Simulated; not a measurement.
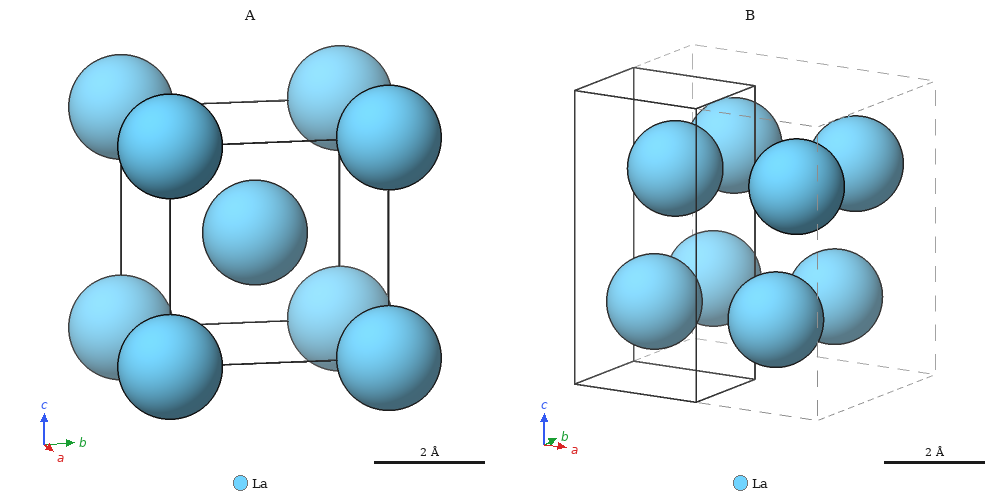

Two structures of La, each relaxed (cell and atoms) at zero pressure; conventional cells in solid outline, small ones repeated, each panel with its own scale. Alike in all runs: unnamed code; functional PBEsol; potentials all-electron LAPW, scalar-relativistic; basis error allowed 0.001 eV/atom; occupations fermi-dirac, width 0.05 eV; no spin polarisation; no spin-orbit coupling.

Question: Give the type and space group of each panel.

Answer: A: body-centred cubic (W type), Im-3m; B: hexagonal close-packed (Mg type), P6₃/mmc.

Question: Which of these is lowest in energy, and how far above it do the others lie?

Answer: B, then A (+85 meV/atom), static energies at zero smearing.

Question: Collect the results in a table.

Answer:
| panel | space group | E − E(lowest) (meV/atom) | volume (Å³/atom) |
| --- | --- | --- | --- |
| B | P6₃/mmc | 0 | 34.8 |
| A | Im-3m | 85 | 34.5 |

The starts are database entries or structure types tried for this composition, and the most stable form need not be among them.

Cost: of two timed runs behind this (PBEsol cell relaxation), the shorter needed 4.5 s of wall time and the longer 16 s, on 2 threads of Arm Neoverse V1 or Arm Neoverse V2. The hosts were shared with other jobs. The program was a development build.
